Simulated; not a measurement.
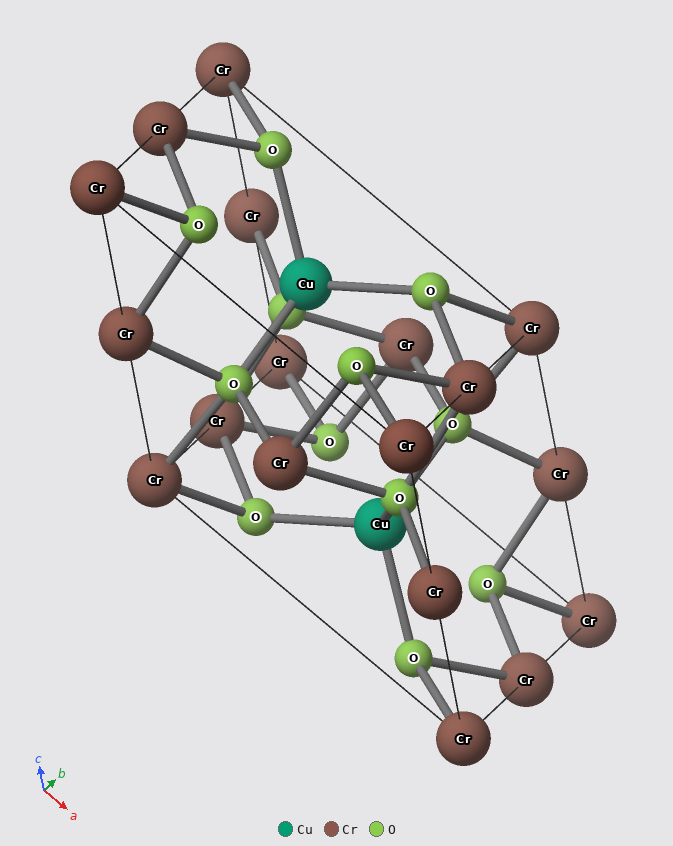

The crystal in a ball-and-stick representation, seen slightly off an axis. Lines trace the edges of the simulation cell.

```xyz
14
Lattice="-2.9797 2.9797 3.8454 2.9797 -2.9797 3.8454 2.9797 2.9797 -3.8454" Properties=species:S:1:pos:R:3 pbc="T T T"
Cu    0.0000    1.4898    2.8840
Cu    2.9797    1.4898    0.9613
Cr    0.0000    0.0000    0.0000
Cr    1.4898   -1.4898    1.9227
Cr    0.0000    2.9797    0.0000
Cr    1.4898    1.4898    5.7681
O     0.0000    3.1878    1.9515
O     1.2817    1.4898    0.0288
O     2.9797    2.7715   -1.8939
O     1.6980   -1.4898    3.8742
O     2.9797   -0.2082    1.8939
O     1.2817    4.4695   -0.0288
O     0.0000    0.2082    5.7393
O     1.6980    1.4898    3.8166
```

The calculation used DFT, PAW plane waves, PBE+U, with a basis cut at 420 eV, Brillouin-zone sampling on a 4×4×4 mesh, Gaussian smearing of 0.14 eV, U = 7.56 eV and J = 0.41 eV on Cr d, U = 3.91 eV and J = 0.50 eV on Cu d, collinear spins.

Question: What does the calculation find for the magnetism?

Answer: In the lowest state found: ferrimagnetic (within this cell). Site moments: 4 Cr +2.5 μB and 2 Cu −0.6 μB. The net spin moment of the whole cell is 10.0 μB, including what lies between the atoms and on sites without an arrow.

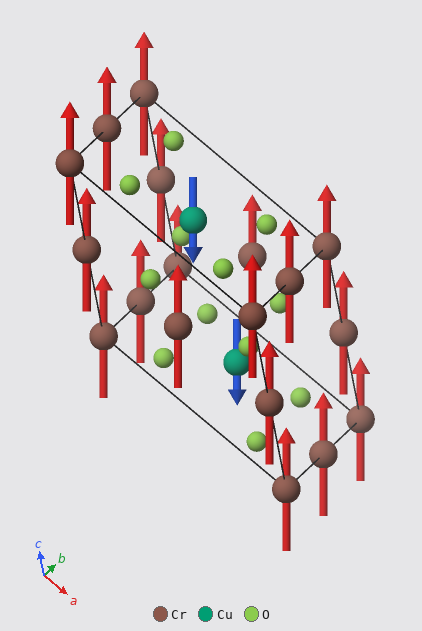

Arrows are the site magnetic moments above 0.25 μB (those induced on non-metal atoms are left out); longer means larger, and red and blue are up and down (without spin-orbit coupling the axis itself is arbitrary).

Note that this is a measured structure from the Crystallography Open Database, scaled to 96.6 % of the listed volume, and that it hasn't been relaxed. It went into a calculation with the program.

At this level of theory the cell isn't at rest (compressed, at 21 GPa), so its distances can differ from those at equilibrium, the more so the softer the solid, and its magnetic state may change on relaxation.

Cost: the run behind this (14 atoms in its input) took 2.2 min on 2 threads (processor not recorded). The program was a development build.
